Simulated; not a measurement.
## Geometry relaxation of C (part 1 of 5)

C (slab, 13 atoms in the cell), computed with DFT PBEsol, scalar-relativistic, plane waves, PAW, spin-polarised.

The structure derives from an entry of the Crystallography Open Database. The input holds or restrains some coordinates. It belongs to a series of runs on one base structure; here: C put at a hollow C-C-C site.

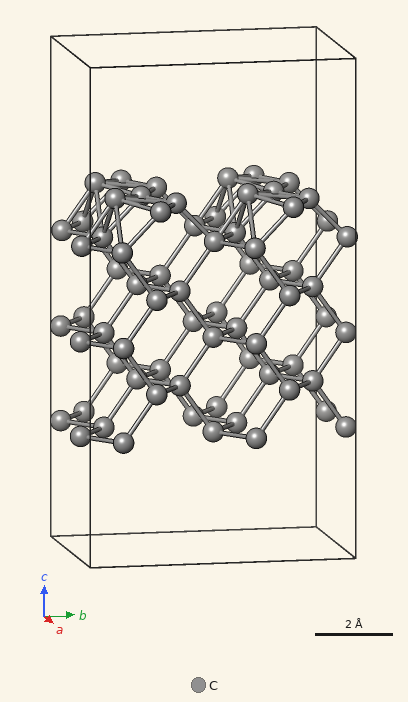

Fig. 1: The input geometry (ball-and-stick view of the 2 × 2 repeat of the cell, with the vacuum cut short, seen slightly off an axis). An atom can appear more than once, as a periodic image. Near neighbours in the periodic cell (some may lie outside the picture): C has 3 C at 1.54 Å; C has 4 C at 1.43 to 1.65 Å; C has 5 C at 1.43 to 1.59 Å; C has 6 C at 1.47 to 1.76 Å.

The input
```yaml
crystal:
  lattice:
    - [2.5129226041, 0.0, 0.0]
    - [0.0, 3.5538092279, 0.0]
    - [0.0, 0.0, 25.2823065103]
  atoms:
    - { symbol: C, position: [0.5, 0.0, 0.3362035025] }
    - { symbol: C, position: [0.0, 0.25, 0.3362035025] }
    - { symbol: C, position: [0.0, 0.5, 0.3859007602] }
    - { symbol: C, position: [0.5, 0.75, 0.3859007602] }
    - { symbol: C, position: [0.5, 0.0, 0.4355980179] }
    - { symbol: C, position: [0.0, 0.25, 0.4355980179] }
    - { symbol: C, position: [0.0, 0.5012213657, 0.4850750696] }
    - { symbol: C, position: [0.5, 0.7487786343, 0.4850750696] }
    - { symbol: C, position: [0.5, 0.0097937661, 0.5360759102] }
    - { symbol: C, position: [0.0, 0.2402062339, 0.5360759102] }
    - { symbol: C, position: [0.0, 0.52961673, 0.5777788144] }
    - { symbol: C, position: [0.5, 0.72038327, 0.5777788144] }
    - { symbol: C, position: [0.5, 0.2598722433, 0.584898418], spin: 2.0 }
basis:
  ecutwfc: 420
kpoints:
  mp_grid: { grid: [11, 8, 1] }
hamiltonian:
  xc: pbesol
scf:
  occupations: { method: gaussian, width: 0.05 }
output:
  forces: true
  eigenvalues: true
  populations: true
  write_density: true
  write_potential: true
  elf: true
  volumetric_format: npy
magnetization:
  spin_polarized: true
relax:
  adjacent_minimum: "off"
  f_tol: 0.03
  max_steps: 70
  constraints: [{ sites: [0, 1, 2, 3, 4, 5] }]
efield:
  axis: 3
  dipole_correction: true
  ramp_width: 0.04
```

Run as:
```bash
dft run input.yaml --threads 1 --pin off --max-ram 2560MiB --backend cpu --events-out ev --progress --plain --runs-dir out
```

Log
```
Engine: dft, aarch64-unknown-linux-gnu
Pseudopotentials: kind: paw
Pseudopotential: C, paw, valence charge 4, recommended cutoff 420 eV (normal), C.paw
Functional definition: PBEsol
  exchange = pbesol_x
  correlation = pbesol_c
Crystal: 13 atoms, lattice volume = 225.782 Å³
Basis set: ecut = 420 eV, 4403 PW (Γ), exchange–correlation on 36×48×360 points (8 copies of the dense FFT grid, shifted against one another)
Bands: 40, of which v1, the nominal top of the filled ones, is band 26 counted from 1 (25 counted from 0)
Symmetry: 2 space group operations
k-points: 30 of 88 (time reversal used)
Non-local potential: C, projectors of the file, l = 0: 2, l = 1: 2, l = 2: 1
PAW form: soft (Blöchl's): semilocal exchange-correlation on the pseudo side does not see the compensation charge
PAW frozen core: C, regenerated for the run's functional, and the local potential with it (the file was generated under x = pbe(κ = 0.804, μ = 0.2195149727645171), c = pbe(β = 0.06672455060314922))
PAW one-centre angular grid: C, 110 points (default); XC on 64 Gauss nodes
Initial density: superposition of atomic densities (neutral atoms: chi_scale 0, normalization atom)
Starting moments: Σ|m| = 2 μB on 1 of 13 sites
Initial wavefunctions: pseudopotential atomic-orbital guess
Functional: x = pbesol(κ = 0.804, μ = 0.12345679012345678), c = pbesol(β = 0.046)
```

Run time: the PBEsol relaxation behind this (13 atoms in its input) took 28 min of wall time on one thread of Arm Neoverse V2, with a peak memory of 1.2 GiB. The host was shared, so the time is rough. The program was a development build.
